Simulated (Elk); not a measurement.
# Run report: LuTe, single-point calculation (part 2 of 2)

LuTe (2 atoms in the cell); DFT, LDA (Perdew-Wang), all-electron APW+lo, speed of light scaled, Dirac cores, scalar-relativistic bands with second-variational spin-orbit coupling (Elk 11.2.3 (patched build)); R·Gmax 7.5, 9×9×9 k-mesh. The structure derives from an entry of the Crystallography Open Database. It belongs to a series of runs on one base structure; here: speed of light scaled by 0.9.

Geometry of the input (Å; fractional positions):
```
0.0000  2.9805  2.9805
2.9805  0.0000  2.9805
2.9805  2.9805  0.0000
Lu 0.0000  0.0000  0.0000
Te 0.5000  0.5000  0.5000
```

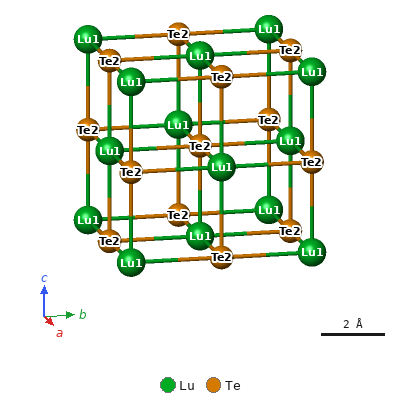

**Figure 1.** The input geometry (ball-and-stick view of the cell 4 times as large as that of the calculation, set on its symmetry axes, seen slightly off an axis; atoms are numbered from 1 in the order of the input).

**INFO.OUT, continued**
```
Energies :
 Fermi                       :     0.20017323982933
 sum of occupied eigenvalues :     -13242.228913372
 electron kinetic            :      24342.289671196
 core electron kinetic       :      23688.969999277
 Coulomb                     :     -45489.264879404
 Coulomb potential           :     -36962.686666360
 nuclear-nuclear             :     -1933.3186410739
 electron-nuclear            :     -50185.960130793
 Hartree                     :      6630.0138924622
 Madelung                    :     -27007.921546225
 xc potential                :     -621.83191820797
 xc effective B-field        :    -0.18133350303503E-07
 external B-field            :      0.0000000000000
 exchange                    :     -456.78729591724
 correlation                 :     -12.306330373866
 electron entropic           :    -0.36665329452107E-03
 total energy                :     -21616.069201152
 (external B-field energy excluded from total)

Charges :
 core                        :    82.00000000
 valence                     :    41.00000000
 interstitial                :    3.662203526
 muffin-tins (core leakage)
  species : 1 (Lu)
   atom 1                    :    69.14982272     ( -0.2096103771E-06)
  species : 2 (Te)
   atom 1                    :    50.18797376     (  0.4882680573E-03)
 total in muffin-tins        :    119.3377965
 total calculated charge     :    122.9994878
 total charge                :    123.0000000
 error                       :   0.5121794621E-03

Moments :
 interstitial                :  -0.1032220003E-23 -0.7047639955E-24 -0.3790160536E-23
 muffin-tins
  species : 1 (Lu)
   atom 1                    :  -0.4676491660E-22  0.2758018170E-22  0.1597141848E-21
  species : 2 (Te)
   atom 1                    :   0.2277909627E-22  0.2603025694E-22 -0.1389708732E-22
 total in muffin-tins        :  -0.2398582033E-22  0.5361043864E-22  0.1458170975E-21
 total moment                :  -0.2501804034E-22  0.5290567465E-22  0.1420269369E-21

RMS change in Kohn-Sham potential (target) :   0.7523009195E-01 (  0.1000000000E-05)
Absolute change in total energy (target)   :   0.3925850373     (  0.1000000000E-04)

[... loops left out ...]

┌──────────────────┐
│ Loop number : 17 │
└──────────────────┘

Energies :
 Fermi                       :     0.31331891404938
 sum of occupied eigenvalues :     -13232.060167621
 electron kinetic            :      24348.885097638
 core electron kinetic       :      23690.495554768
 Coulomb                     :     -45494.766366701
 Coulomb potential           :     -36958.103907763
 nuclear-nuclear             :     -1933.3186410739
 electron-nuclear            :     -50201.558387059
 Hartree                     :      6640.1106614323
 Madelung                    :     -27015.714412819
 xc potential                :     -622.84135747713
 xc effective B-field        :    -0.18037371626627E-07
 external B-field            :      0.0000000000000
 exchange                    :     -457.06471063821
 correlation                 :     -12.312107732788
 electron entropic           :    -0.38228909857234E-03
 total energy                :     -21615.258469723
 (external B-field energy excluded from total)

Charges :
 core                        :    82.00000000
 valence                     :    41.00000000
 interstitial                :    3.625078442
 muffin-tins (core leakage)
  species : 1 (Lu)
   atom 1                    :    69.26711862     ( -0.2521591043E-06)
  species : 2 (Te)
   atom 1                    :    50.10780293     (  0.4723858740E-03)
 total in muffin-tins        :    119.3749216
 total calculated charge     :    122.9995137
 total charge                :    123.0000000
 error                       :   0.4863177359E-03

Moments :
 interstitial                :  -0.3132787876E-21  0.1731839789E-21 -0.3918800337E-21
 muffin-tins
  species : 1 (Lu)
   atom 1                    :   0.5216483140E-22  0.1654279433E-21  0.1529123379E-21
  species : 2 (Te)
   atom 1                    :   0.9420114028E-23  0.9745291352E-23 -0.1182542982E-22
 total in muffin-tins        :   0.6158494543E-22  0.1751732346E-21  0.1410869081E-21
 total moment                :  -0.2516938422E-21  0.3483572136E-21 -0.2507931256E-21

RMS change in Kohn-Sham potential (target) :   0.5413977606E-08 (  0.1000000000E-05)
Absolute change in total energy (target)   :   0.6183025107E-05 (  0.1000000000E-04)

Convergence targets achieved

┌──────────────────┐
│ Loop number : 18 │
└──────────────────┘

Energies :
 Fermi                       :     0.31331891214572
 sum of occupied eigenvalues :     -13232.060167967
 electron kinetic            :      24348.885097518
 core electron kinetic       :      23690.495554599
 Coulomb                     :     -45494.766366695
 Coulomb potential           :     -36958.103907705
 nuclear-nuclear             :     -1933.3186410739
 electron-nuclear            :     -50201.558387145
 Hartree                     :      6640.1106615240
 Madelung                    :     -27015.714412842
 xc potential                :     -622.84135776176
 xc effective B-field        :    -0.18037375054307E-07
 external B-field            :      0.0000000000000
 exchange                    :     -457.06471063971
 correlation                 :     -12.312107732885
 electron entropic           :    -0.38228910031407E-03
 total energy                :     -21615.258469839
 (external B-field energy excluded from total)

Charges :
 core                        :    82.00000000
 valence                     :    41.00000000
 interstitial                :    3.625078439
 muffin-tins (core leakage)
  species : 1 (Lu)
   atom 1                    :    69.26711863     ( -0.2521568518E-06)
  species : 2 (Te)
   atom 1                    :    50.10780293     (  0.4723858725E-03)
 total in muffin-tins        :    119.3749216
 total calculated charge     :    122.9995137
 total charge                :    123.0000000
 error                       :   0.4863177334E-03

Moments :
 interstitial                :   0.4341355263E-22 -0.2557632334E-22 -0.4133334602E-21
 muffin-tins
  species : 1 (Lu)
   atom 1                    :  -0.2189190535E-22  0.7135115986E-22 -0.1629807825E-21
  species : 2 (Te)
   atom 1                    :  -0.1329156769E-23 -0.2059438458E-23 -0.6268410943E-24
 total in muffin-tins        :  -0.2322106212E-22  0.6929172140E-22 -0.1636076236E-21
 total moment                :   0.2019249051E-22  0.4371539806E-22 -0.5769410838E-21

┌──────────────────────────────┐
│ Self-consistent loop stopped │
└──────────────────────────────┘

Warning : core states of species 2 leak from the muffin-tin :   0.4723858725E-03

Wrote STATE.OUT
```

**File EVALCORE.OUT**
```
Species :    1 (Lu), atom :    1
 n =  1, l =  0, k =  1 :   -2368.092270
 n =  2, l =  0, k =  1 :   -407.3514978
 n =  2, l =  1, k =  1 :   -388.6173655
 n =  2, l =  1, k =  2 :   -335.4811354
 n =  3, l =  0, k =  1 :   -92.14918816
 n =  3, l =  1, k =  1 :   -83.94059274
 n =  3, l =  1, k =  2 :   -72.57482262
 n =  3, l =  2, k =  2 :   -58.97730337
 n =  3, l =  2, k =  3 :   -56.61247479
 n =  4, l =  0, k =  1 :   -18.14364006
 n =  4, l =  1, k =  1 :   -14.80964702
 n =  4, l =  1, k =  2 :   -12.19911123
 n =  4, l =  2, k =  2 :   -6.856862864
 n =  4, l =  2, k =  3 :   -6.404138994

Species :    2 (Te), atom :    1
 n =  1, l =  0, k =  1 :   -1171.236546
 n =  2, l =  0, k =  1 :   -180.2951628
 n =  2, l =  1, k =  1 :   -168.9122194
 n =  2, l =  1, k =  2 :   -156.1937182
 n =  3, l =  0, k =  1 :   -35.52414709
 n =  3, l =  1, k =  1 :   -30.85706243
 n =  3, l =  1, k =  2 :   -28.48263815
 n =  3, l =  2, k =  2 :   -20.32838850
 n =  3, l =  2, k =  3 :   -19.84350826
 n =  4, l =  0, k =  1 :   -5.689994252
 n =  4, l =  1, k =  1 :   -4.084503405
 n =  4, l =  1, k =  2 :   -3.628570381
```

**File EFG.OUT**
```
(electric field gradient tensor is in Cartesian coordinates)


Species :    1 (Lu), atom :    1

 EFG tensor :
 -0.1333317660E-17  0.2769514514E-16 -0.9940330534E-16
  0.2769514514E-16  0.7802898975E-17  0.2662908463E-16
 -0.9940330534E-16  0.2662908463E-16 -0.6469581314E-17
 trace :  -0.6625199009E-31
 eigenvalues :
 -0.1153154692E-15  0.1976100018E-16  0.9555446898E-16


Species :    2 (Te), atom :    1

 EFG tensor :
 -0.9612417954E-16 -0.3087987459E-16  0.3826865596E-16
 -0.3087987459E-16 -0.9739685331E-16 -0.3109362642E-16
  0.3826865596E-16 -0.3109362642E-16  0.1935210328E-15
 trace :  -0.7149051954E-30
 eigenvalues :
 -0.1277208710E-15 -0.7484285276E-16  0.2025637237E-15
```

**File LINENGY.OUT**
```
Species : 1 (Lu), atom : 1
 APW functions :
  l = 0, energy derivative = 0 :   0.1500000000
  l = 1, energy derivative = 0 :   0.1500000000
  l = 2, energy derivative = 0 :   0.1500000000
  l = 3, energy derivative = 0 :   0.1500000000
  l = 4, energy derivative = 0 :   0.1500000000
  l = 5, energy derivative = 0 :   0.1500000000
  l = 6, energy derivative = 0 :   0.1500000000
  l = 7, energy derivative = 0 :   0.1500000000
  l = 8, energy derivative = 0 :   0.1500000000
 local-orbital functions :
  l.o. = 1, l = 0, energy derivative = 0 :   0.1500000000
  l.o. = 1, l = 0, energy derivative = 1 :   0.1500000000
  l.o. = 2, l = 1, energy derivative = 0 :   0.1500000000
  l.o. = 2, l = 1, energy derivative = 1 :   0.1500000000
  l.o. = 3, l = 2, energy derivative = 0 :   0.1500000000
  l.o. = 3, l = 2, energy derivative = 1 :   0.1500000000
  l.o. = 4, l = 3, energy derivative = 0 :   0.1500000000
  l.o. = 4, l = 3, energy derivative = 1 :   0.1500000000
  l.o. = 5, l = 3, energy derivative = 0 :   0.1500000000
  l.o. = 5, l = 3, energy derivative = 0 :   0.1158098361
  l.o. = 6, l = 0, energy derivative = 0 :   0.1500000000
  l.o. = 6, l = 0, energy derivative = 0 :   -1.928556994
  l.o. = 7, l = 1, energy derivative = 0 :   0.1500000000
  l.o. = 7, l = 1, energy derivative = 0 :  -0.7420437547
  l.o. = 8, l = 3, energy derivative = 0 :   0.1500000000
  l.o. = 8, l = 3, energy derivative = 1 :   0.1500000000
  l.o. = 8, l = 3, energy derivative = 2 :   0.1500000000

Species : 2 (Te), atom : 1
 APW functions :
  l = 0, energy derivative = 0 :   0.1500000000
  l = 1, energy derivative = 0 :   0.1500000000
  l = 2, energy derivative = 0 :   0.1500000000
  l = 3, energy derivative = 0 :   0.1500000000
  l = 4, energy derivative = 0 :   0.1500000000
  l = 5, energy derivative = 0 :   0.1500000000
  l = 6, energy derivative = 0 :   0.1500000000
  l = 7, energy derivative = 0 :   0.1500000000
  l = 8, energy derivative = 0 :   0.1500000000
 local-orbital functions :
  l.o. = 1, l = 0, energy derivative = 0 :   0.1500000000
  l.o. = 1, l = 0, energy derivative = 1 :   0.1500000000
  l.o. = 2, l = 1, energy derivative = 0 :   0.1500000000
  l.o. = 2, l = 1, energy derivative = 1 :   0.1500000000
  l.o. = 3, l = 2, energy derivative = 0 :   0.1500000000
  l.o. = 3, l = 2, energy derivative = 1 :   0.1500000000
  l.o. = 4, l = 2, energy derivative = 0 :   0.1500000000
  l.o. = 4, l = 2, energy derivative = 0 :   -1.063344155
  l.o. = 5, l = 0, energy derivative = 0 :   0.1500000000
  l.o. = 5, l = 0, energy derivative = 0 :   0.1602776862E-01
```

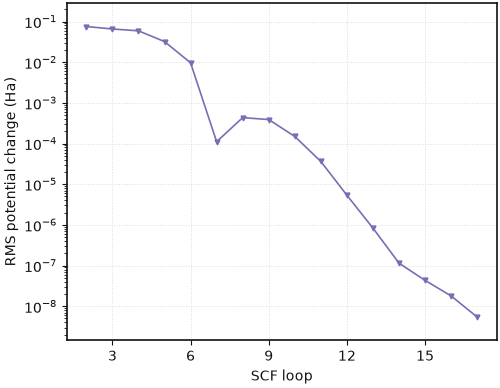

**Figure 2.** Convergence of the self-consistent field: RMS potential change against the SCF loop. The residual comes down, with one marked jump up, by a factor of about 4, at step 8.

**Key numbers**

```csv
quantity,value
outcome,converged
space group (tolerance 0.01 Å),Fm-3m (225)
total energy,−21615.258470 hartree
Fermi energy,0.313319 hartree
hardware,"1 thread of Intel Xeon (Sapphire Rapids), 32 GiB of memory available, shared host"
wall time,3.1 min
peak memory,0.1 GiB
```

**Remarks**

Warnings of the run: spin-orbit splittings by the second variation are low, by 9 per cent in xenon's p shell and 22 in radon's: local-orbitals by j (lorbdm 7 and 8, zora) mend levels alone; core states of species 2 leak from the muffin-tin.
